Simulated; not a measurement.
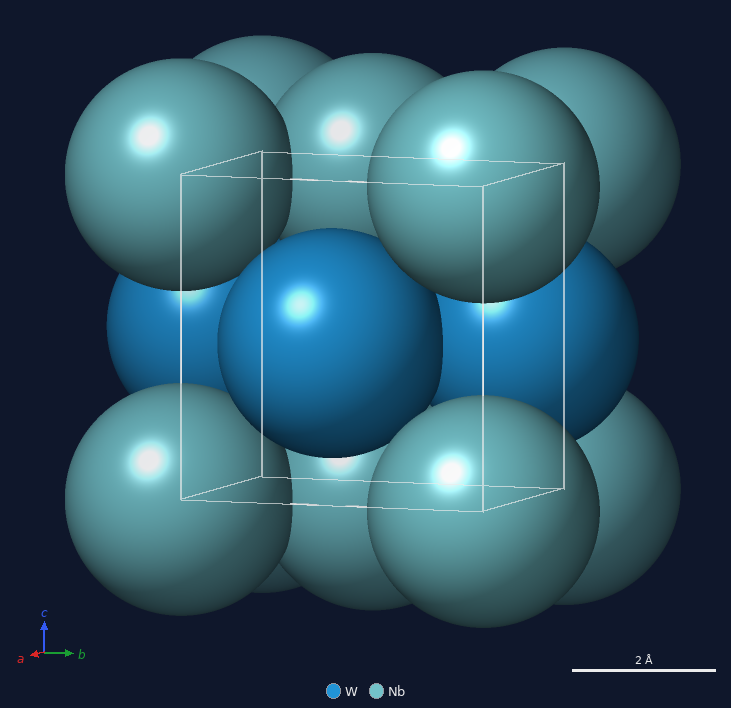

NbW, space group Cmmm (No. 65), a = 3.235 Å, b = 4.547 Å, c = 4.598 Å, α = 90.00°, β = 90.00°, γ = 90.00°. This space-filling model is shown slightly off an axis. The parallelepiped is the conventional unit cell. This one geometry was run with four functionals. The cell is a structure listed in the Materials Project. It needn't be the stable form of this composition.

Alike in all runs: unnamed code; potentials built-in PAW; cutoff 420 eV; k mesh 6 × 6 × 4 on the run's cell of 2 atoms; occupations fermi-dirac, width 0.05 eV; no spin polarisation; no spin-orbit coupling. All runs are metallic.

| level | pressure (GPa) |
| --- | --- |
| PBE0 | ? |
| PBEsol | -7.0 |
| HSE06 | -4.4 |
| LDA | -11.6 |

> What does PBE0 give?

Pressure -4.7 GPa. That is between PBEsol and HSE06 in pressure.

> Order the levels by the equilibrium volume that these pressures point to, smallest first.

LDA (-11.6 GPa), PBEsol (-7.0 GPa), PBE0 (-4.7 GPa), HSE06 (-4.4 GPa). A higher pressure at one volume points to a larger equilibrium volume, as long as the bulk moduli are alike; rows a few tenths of a GPa apart can't be told apart.

Notes on single rows: PBE0 and HSE06: the k mesh is coarse (spacing up to 0.40 Å⁻¹), so the values aren't converged, least of all with exact exchange; PBE0, PBEsol, HSE06 and LDA: the k mesh is coarse (spacing up to 0.40 Å⁻¹), so the values aren't converged.

Caveat: rows whose functional differs from that of their potentials carry a shift in pressure and volume, which can reorder them; spin-orbit coupling is left out, which matters for W, if less for volumes and forces than for levels.

Run times: 4 timed runs behind this (inputs of 2 atoms) took 1.9 to 30 s of wall time each, on 2 threads of Arm Neoverse V1. Launch command: `dft run input.yaml --threads 2 --pin off --max-ram 5632MiB --backend cpu --events-out ev --progress --plain --runs-dir out`. The hosts were shared, so the times are rough. The program was a development build.
